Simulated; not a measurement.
Single-point calculation, with input and output: Ta₁₆H₂N₁₆O (part 1 of 2)

System: Ta₁₆H₂N₁₆O (slab, 35 atoms in the cell).
Method: DFT PBE, scalar-relativistic, plane waves, PAW, no spin polarisation.

The structure derives from an entry of the Crystallography Open Database. It belongs to a series of runs on one base structure; here: the whole at its places in the relaxed adsorbed structure. Figures and captions count atoms from 1; the log counts them from 0 in places.

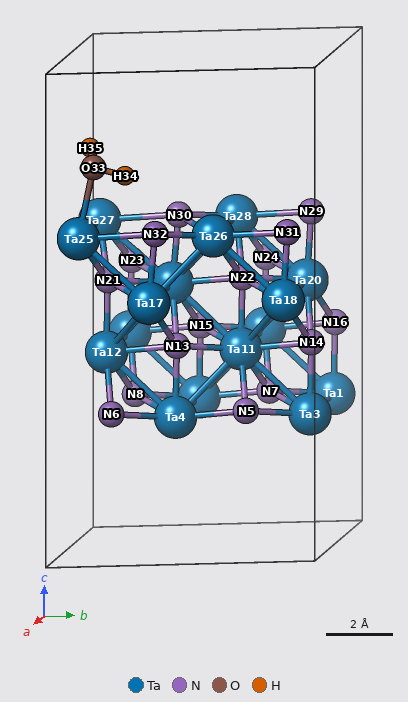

The structure as given in the input (ball-and-stick view of the cell of the calculation, with the vacuum cut short, seen slightly off an axis; atoms are numbered from 1 in the order of the input).

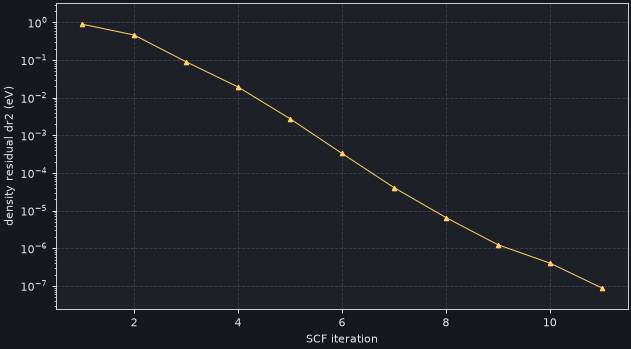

Convergence of the self-consistent field: density residual dr2 against the SCF iteration. The residual falls at every step.

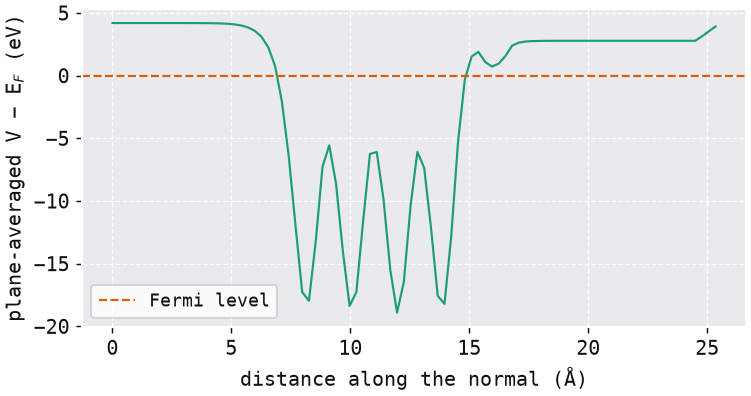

Plane average of the electrostatic potential energy of an electron across the cell, from the Fermi level. The vacuum level lies 2.78 eV above the Fermi level on the upper side and 4.19 eV on the lower.

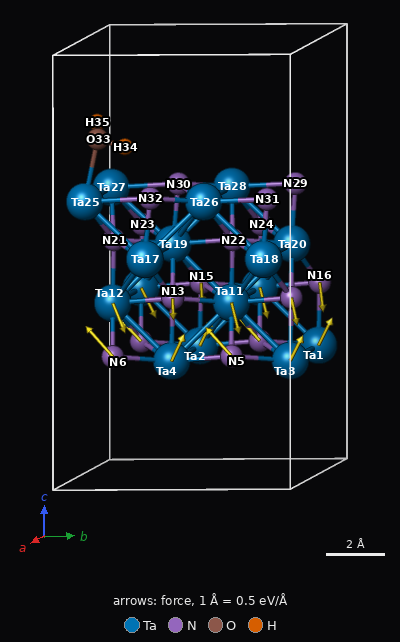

Forces on the atoms as yellow arrows (ball-and-stick view of the cell of the calculation, with the vacuum cut short, seen slightly off an axis; atoms are numbered from 1 in the order of the input); the smallest are left out. The largest act on N6 (0.73 eV/Å); N8 (0.71 eV/Å); N5, N7 (0.69 eV/Å); Ta10 (0.60 eV/Å), among others. The geometry is not a stationary point of this energy.

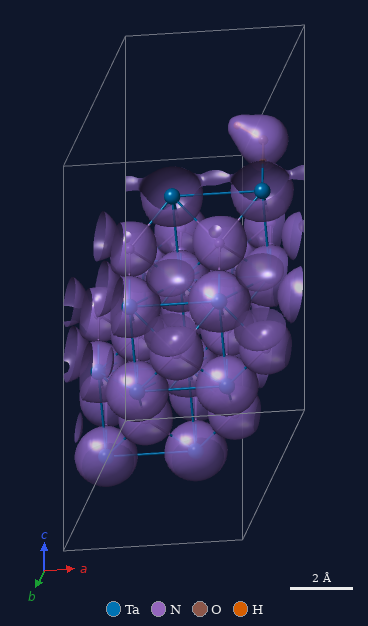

Isosurface of the valence charge density (pseudo) at 0.6 e/Å³ (purple), seen at an oblique angle. Sticks mark near contacts. At this value the density is joined into chains; it holds about 75 % of the electrons treated as valence (semicore included). It is pinched off along the Ta–O (2.30 Å) and Ta–Ta (2.86 Å) contacts. On the grid the lowest density along these lines, outside the cores, is 2.1 e/Å³ (O–H, 0.97 Å), 0.79 e/Å³ (Ta–N, 2.08 Å), 0.41 e/Å³ (Ta–O, 2.30 Å) and 0.35 e/Å³ (Ta–Ta, 2.86 Å). In a PAW calculation such maps are meaningful between the atoms, not at the nuclei.

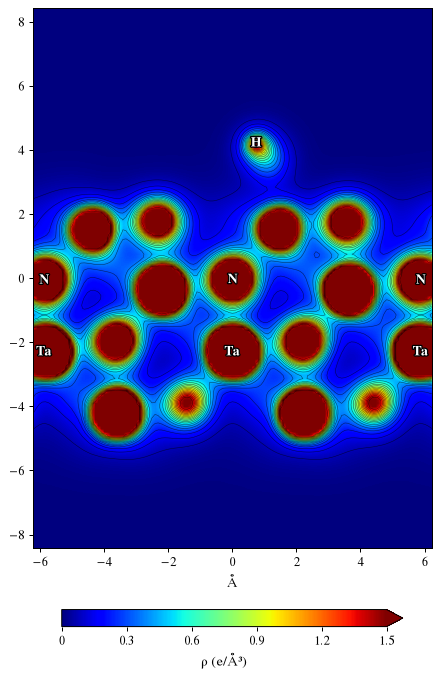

Valence charge density (pseudo) on the (110) plane of the calculation cell, a cut from vacuum to vacuum. The section cuts through Ta, N and H sites. Ta–N (2.24 Å): ρ is about 0.52 e/Å³ halfway. The density dies away to nearly zero in the vacuum.

The input and output of the run follow.

### Input
```yaml
crystal:
  lattice:
    - [5.9003693593, 0.0, 0.0]
    - [-2.9501846797, 7.7265186178, 0.0]
    - [0.0, 0.0, 25.6347554068]
  atoms:
    - { symbol: Ta, position: [0.216119371, 0.9322387421, 0.3120763149] }
    - { symbol: Ta, position: [0.216119371, 0.4322387421, 0.3120763149] }
    - { symbol: Ta, position: [0.716119371, 0.9322387421, 0.3120763149] }
    - { symbol: Ta, position: [0.716119371, 0.4322387421, 0.3120763149] }
    - { symbol: "N", position: [0.8593432452, 0.7186864905, 0.3245360755] }
    - { symbol: "N", position: [0.8593432452, 0.2186864905, 0.3245360755] }
    - { symbol: "N", position: [0.3593432452, 0.7186864905, 0.3245360755] }
    - { symbol: "N", position: [0.3593432452, 0.2186864905, 0.3245360755] }
    - { symbol: Ta, position: [0.0754626162, 0.6509252325, 0.3868348787] }
    - { symbol: Ta, position: [0.0754626162, 0.1509252325, 0.3868348787] }
    - { symbol: Ta, position: [0.5754626162, 0.6509252325, 0.3868348787] }
    - { symbol: Ta, position: [0.5754626162, 0.1509252325, 0.3868348787] }
    - { symbol: "N", position: [0.7186864905, 0.437372981, 0.3992946393] }
    - { symbol: "N", position: [0.7186864905, 0.937372981, 0.3992946393] }
    - { symbol: "N", position: [0.2186864905, 0.437372981, 0.3992946393] }
    - { symbol: "N", position: [0.2186864905, 0.937372981, 0.3992946393] }
    - { symbol: Ta, position: [0.9358539465, 0.3717242742, 0.4625154673] }
    - { symbol: Ta, position: [0.9350278951, 0.8714810638, 0.4618801312] }
    - { symbol: Ta, position: [0.4355395872, 0.3712207384, 0.462521147] }
    - { symbol: Ta, position: [0.4369867261, 0.8717334773, 0.4621073713] }
    - { symbol: "N", position: [0.5794599028, 0.1562523449, 0.4747809589] }
    - { symbol: "N", position: [0.5783190023, 0.6564961043, 0.474047793] }
    - { symbol: "N", position: [0.076983387, 0.1562784364, 0.4746848057] }
    - { symbol: "N", position: [0.0781957069, 0.6560761172, 0.4740257719] }
    - { symbol: Ta, position: [0.7932144759, 0.0851330595, 0.536458459] }
    - { symbol: Ta, position: [0.7908425307, 0.5850391338, 0.5355996066] }
    - { symbol: Ta, position: [0.2869991552, 0.0753898162, 0.5348814271] }
    - { symbol: Ta, position: [0.2938370082, 0.5851399979, 0.5357621461] }
    - { symbol: "N", position: [0.4423675413, 0.8883683426, 0.5457352213] }
    - { symbol: "N", position: [0.4481981441, 0.3968711229, 0.5463452804] }
    - { symbol: "N", position: [0.9447277928, 0.8880994748, 0.545170985] }
    - { symbol: "N", position: [0.9483561463, 0.3968753379, 0.5472268514] }
    - { symbol: O, position: [0.8193313019, 0.1452051774, 0.6241460591] }
    - { symbol: H, position: [0.8608674921, 0.269779213, 0.6151678974] }
    - { symbol: H, position: [0.6608223758, 0.10532185, 0.6410166717] }
basis:
  ecutwfc: 420
kpoints:
  mp_grid: { grid: [4, 3, 1] }
hamiltonian:
  xc: pbe
scf:
  occupations: { method: gaussian, width: 0.1 }
output:
  forces: true
  eigenvalues: true
  write_density: true
  volumetric_format: npy
efield:
  axis: 3
  dipole_correction: true
  ramp_width: 0.04
```

Command:
```bash
dft run input.yaml --threads 4 --pin off --max-ram 10240MiB --backend cpu --events-out ev --progress --plain --runs-dir out
```

### Output
```
Engine: dft, aarch64-unknown-linux-gnu
Pseudopotentials: kind: paw
Pseudopotential: Ta, paw, valence charge 13, recommended cutoff 420 eV (normal), Ta.paw
Pseudopotential: N, paw, valence charge 5, recommended cutoff 420 eV (normal), N.paw
Pseudopotential: O, paw, valence charge 6, recommended cutoff 420 eV (normal), O.paw
Pseudopotential: H, paw, valence charge 1, recommended cutoff 420 eV (normal), H.paw
Functional definition: PBE
  parameter kappa = 0.804
  parameter beta = 0.06672455060314922
  exchange = pbe_x(kappa = kappa, mu = beta*pi^2/3)
  correlation = pbe_c(beta = beta)
Crystal: 35 atoms, lattice volume = 1168.671 Å³
Basis set: ecut = 420 eV, 22793 PW (Γ), exchange–correlation on 80×120×360 points (8 copies of the dense FFT grid, shifted against one another)
Bands: 183, of which v1, the nominal top of the filled ones, is band 148 counted from 1 (147 counted from 0)
Symmetry: 1 space group operations
Space group: P1 (ITA 1), of the structure as read, at distance tolerance 1.1e-4 Å
k-points: 7 of 12 (time reversal used)
Non-local potential: Ta, projectors of the file, l = 0: 3, l = 1: 2, l = 2: 2, l = 3: 1
Non-local potential: N, projectors of the file, l = 0: 2, l = 1: 2, l = 2: 1
Non-local potential: O, projectors of the file, l = 0: 2, l = 1: 2, l = 2: 1
Non-local potential: H, projectors of the file, l = 0: 2, l = 1: 1
PAW form: soft (Blöchl's): semilocal exchange-correlation on the pseudo side does not see the compensation charge
PAW one-centre angular grid: Ta, 590 points (default); XC on 64 Gauss nodes
PAW one-centre angular grid: N, 110 points (default); XC on 64 Gauss nodes
PAW one-centre angular grid: O, 110 points (default); XC on 64 Gauss nodes
PAW one-centre angular grid: H, 110 points (default); XC on 64 Gauss nodes
Initial density: superposition of atomic densities (neutral atoms: chi_scale 0, normalization atom), corrected by the library's trained network
Initial wavefunctions: pseudopotential atomic-orbital guess
Functional: x = pbe(κ = 0.804, μ = 0.2195149727645171), c = pbe(β = 0.06672455060314922)
SCF iter   1: F=—  HF=-165679.245513 eV  |F-HF|=—  |Δ(HF+E_count)|=         —  Δρ=6.20e-3  dr2=9.01e-1  ethr=1.77e-3  p=0.120 e·Å  D=1.86e-2 V/Å  ΔV_dip=-0.48 eV  dr2_dipole=3.17e-1  V_vac-E_F(+/−)=3.36/3.83 eV  ⟨swp⟩=8.6  Hψ=6602  notcnv=0  defer=14
efield: sawtooth ramp at fractional position 0.9565 (placed from the atoms, in the widest stretch of the axis that holds none; the zero of the levels goes with the place), width 0.0400; the density the first Hamiltonian is built on has a dipole p = 0.120 e·Å; the dipole correction subtracts the counter field D = 1.86e-2 V/Å, which shifts the + side's vacuum level by -0.48 eV against the − side's; the planar-averaged density in the ramp window peaks in size at 1.6e-5 e/Å³
preconditioner: auto → LDOS  [metal: Δε(μ)=0.037 eV  Ē_g=8.613 eV  σ=0.100 eV  W_gap=0.20  n_scr=182 (ndim 8)  ℏωp=14.0 eV  f_vac=0.608  D(μ)=18.05/eV (n_scr^D=88)  β→1.0]
SCF iter   2: F=—  HF=-165679.189578 eV  |F-HF|=—  |Δ(HF+E_count)|=   5.59e-2  Δρ=3.39e-3  dr2=4.64e-1  ethr=3.04e-4  p=0.330 e·Å  D=5.11e-2 V/Å  ΔV_dip=-1.31 eV  dr2_dipole=8.65e-2  V_vac-E_F(+/−)=2.79/4.10 eV  ⟨swp⟩=3.0  Hψ=2319  notcnv=0  defer=173
SCF iter   3: F=—  HF=-165679.179378 eV  |F-HF|=—  |Δ(HF+E_count)|=   1.02e-2  Δρ=1.25e-3  dr2=9.03e-2  ethr=1.57e-4  p=0.311 e·Å  D=4.81e-2 V/Å  ΔV_dip=-1.23 eV  dr2_dipole=2.79e-2  V_vac-E_F(+/−)=2.85/4.08 eV  ⟨swp⟩=2.0  Hψ=1662  notcnv=0  defer=173
SCF iter   4: F=—  HF=-165679.174508 eV  |F-HF|=—  |Δ(HF+E_count)|=   4.87e-3  Δρ=8.04e-4  dr2=1.93e-2  ethr=3.05e-5  p=0.335 e·Å  D=5.18e-2 V/Å  ΔV_dip=-1.33 eV  dr2_dipole=4.90e-3  V_vac-E_F(+/−)=2.81/4.14 eV  ⟨swp⟩=2.3  Hψ=1605  notcnv=0  defer=173
SCF iter   5: F=—  HF=-165679.173655 eV  |F-HF|=—  |Δ(HF+E_count)|=   8.53e-4  Δρ=2.76e-4  dr2=2.77e-3  ethr=6.52e-6  p=0.350 e·Å  D=5.42e-2 V/Å  ΔV_dip=-1.39 eV  dr2_dipole=5.59e-4  V_vac-E_F(+/−)=2.78/4.17 eV  ⟨swp⟩=2.0  Hψ=1633  notcnv=0  defer=173
SCF iter   6: F=—  HF=-165679.173906 eV  |F-HF|=—  |Δ(HF+E_count)|=   2.51e-4  Δρ=1.17e-4  dr2=3.31e-4  ethr=9.35e-7  p=0.355 e·Å  D=5.49e-2 V/Å  ΔV_dip=-1.41 eV  dr2_dipole=1.99e-5  V_vac-E_F(+/−)=2.78/4.18 eV  ⟨swp⟩=2.3  Hψ=1716  notcnv=0  defer=173
SCF iter   7: F=—  HF=-165679.173988 eV  |F-HF|=—  |Δ(HF+E_count)|=   8.16e-5  Δρ=5.30e-5  dr2=4.09e-5  ethr=1.12e-7  p=0.356 e·Å  D=5.51e-2 V/Å  ΔV_dip=-1.41 eV  dr2_dipole=5.88e-7  V_vac-E_F(+/−)=2.78/4.19 eV  ⟨swp⟩=3.0  Hψ=1793  notcnv=0  defer=173
SCF iter   8: F=—  HF=-165679.173523 eV  |F-HF|=—  |Δ(HF+E_count)|=   4.64e-4  Δρ=2.46e-5  dr2=6.55e-6  ethr=1.38e-8  p=0.356 e·Å  D=5.51e-2 V/Å  ΔV_dip=-1.41 eV  dr2_dipole=4.99e-7  V_vac-E_F(+/−)=2.78/4.19 eV  ⟨swp⟩=3.1  Hψ=2112  notcnv=0  defer=164
SCF iter   9: F=—  HF=-165679.173532 eV  |F-HF|=—  |Δ(HF+E_count)|=   8.81e-6  Δρ=1.20e-5  dr2=1.24e-6  ethr=2.21e-9  p=0.356 e·Å  D=5.51e-2 V/Å  ΔV_dip=-1.41 eV  dr2_dipole=1.54e-8  V_vac-E_F(+/−)=2.78/4.19 eV  ⟨swp⟩=3.1  Hψ=1952  notcnv=0  defer=164
SCF iter  10: F=—  HF=-165679.173535 eV  |F-HF|=—  |Δ(HF+E_count)|=   2.69e-6  Δρ=5.83e-6  dr2=4.04e-7  ethr=4.20e-10  p=0.356 e·Å  D=5.52e-2 V/Å  ΔV_dip=-1.41 eV  dr2_dipole=1.64e-8  V_vac-E_F(+/−)=2.78/4.19 eV  ⟨swp⟩=3.1  Hψ=1941  notcnv=0  defer=164
SCF iter  11: F=-165679.173536 eV  HF=-165679.173536 eV  |F-HF|=4.06e-7  |Δ(HF+E_count)|=   8.23e-7  Δρ=2.65e-6  dr2=8.83e-8  ethr=3.38e-11  p=0.356 e·Å  D=5.52e-2 V/Å  ΔV_dip=-1.41 eV  dr2_dipole=4.09e-12  V_vac-E_F(+/−)=2.78/4.19 eV  ⟨swp⟩=20.4  Hψ=7826  notcnv=0
SCF 1 converged in 11 iterations: F = -165679.173536 eV  dr2 = 8.83e-8
  greatest PAW one-centre occupation: 0.999 electrons in one spin orbital (limit 2), on the Ta atom at site 26 (counted from 0), in its partial waves of l = 0
SCF converged after 11 iterations
Free energy (F): -165679.173536 eV
Harris-Foulkes:  -165679.173536 eV  (|F-HF|=4.06e-7)
Internal energy: -165679.059403 eV  (E = F + TS)
E sigma→0 (E₀):  -165679.116469 eV
Entropy (-TS):   -0.114133 eV (-3.261 meV/atom)
Fermi energy:    3.705351 eV
Dipole field:    D = 0.055156 V/Å  (p = 0.356226 e·Å, saw-weighted, corrected)
Work function:   Φ+ = 2.7802 eV   Φ− = 4.1941 eV
Levels:          The Fermi level and band energies are counted from a zero that moves with the ramp; work functions are not
--- Per-component energies (eV) ---
  E_band       = -5573.252730
  E_kinetic    = 8127.099466
  E_local      = -365922.932593  (includes V_loc(G=0)·N_el)
  E_nonlocal   = 1005.489397
  E_hartree    = 178971.671130
  E_xc         = -4541.904749
  E_vxc        = -4595.767897  (∫ρ·V_xc dr)
  E_paw        = -136538.592098  (= ΣΔE_a)
  E_vpaw       = -2148.721151  (= ΣTr[D̂ρ^β])
  E_aug_tail   = 0.003648  (compensation charges beyond the density's cutoff)
  E_efield     = 0.009824  (sawtooth field / dipole correction)
  E_vefield    = 18.307537  (∫n·V_field dr)
  E_ewald      = 153220.096573
  E_smearing   = -0.114133  (= −TS)
  E_closure    = 0.000000  (closes the sum)
  Σ components = -165679.173536   (vs F -165679.173536, Δ=0.00e0)
```

Cost: the PBE single point behind this (35 atoms in its input) took 56 s (wall time) on 4 threads of Arm Neoverse V2, with a peak memory of 4 GiB. The host was shared with other jobs. The program was a development build.
